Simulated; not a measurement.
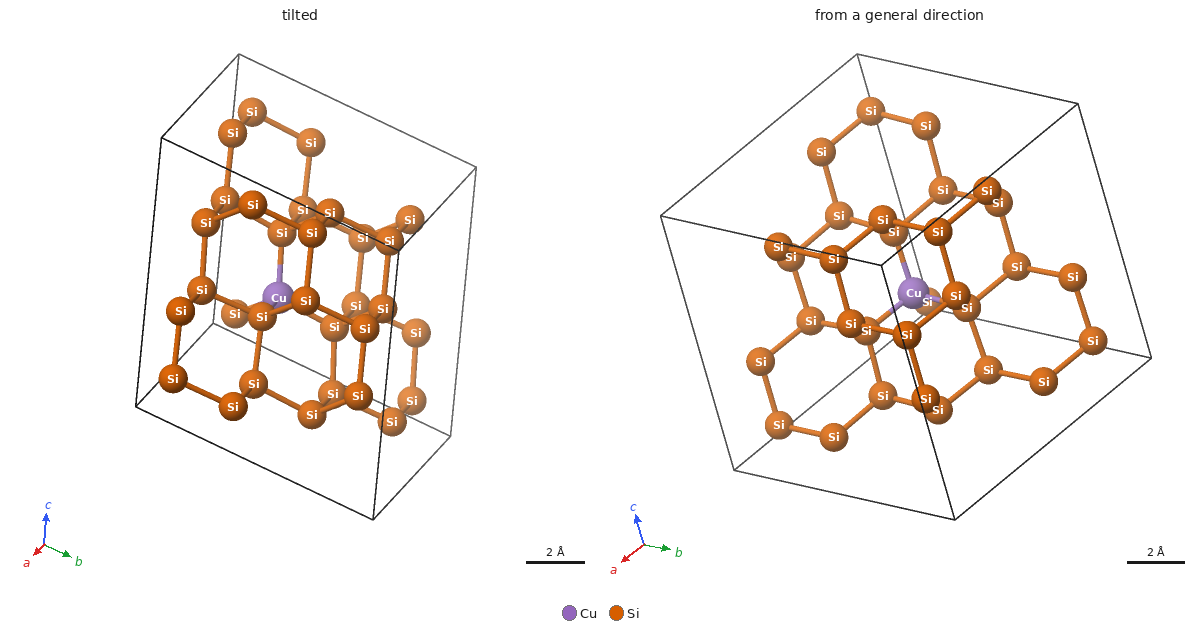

Crystal structure, ball-and-stick style, seen slightly off an axis and from a general direction. One supercell is outlined, and atoms on its boundary appear in each equivalent place. The host is Si, in a cell of 32 sites, and the cell carries a charge of -1.

Question: Where does the cell differ from the host, and how?

Answer: Copper on a silicon site (a substitutional impurity). It is bonded to four Si in a tetrahedral arrangement at about 2.3 Å.

Run with DFT PBEsol, scalar-relativistic, plane waves, PAW and these settings: E_cut = 420 eV, k-grid 3×3×3, Gaussian smearing of 0.02 eV, collinear spins.

Question: Is the defect magnetic?

Answer: No net moment in this solution.

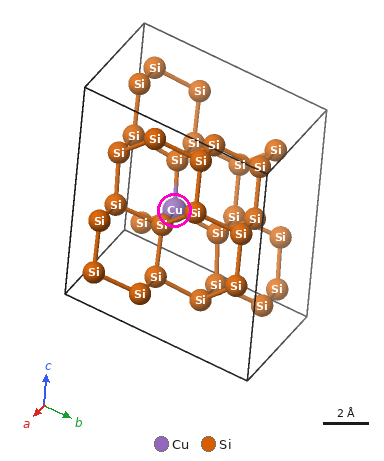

The same cell with a ring at the defect's site.

The atoms were relaxed in the host's cell with the program, DFT PBEsol, scalar-relativistic, plane waves, PAW.

Timing: the PBEsol relaxation behind this (32 atoms in its input) took 13 min of wall time on 4 threads of Intel Xeon Platinum 8259CL (Skylake/Cascade Lake), with a peak memory of 2.7 GiB. The machine was shared, and the program was a development build.
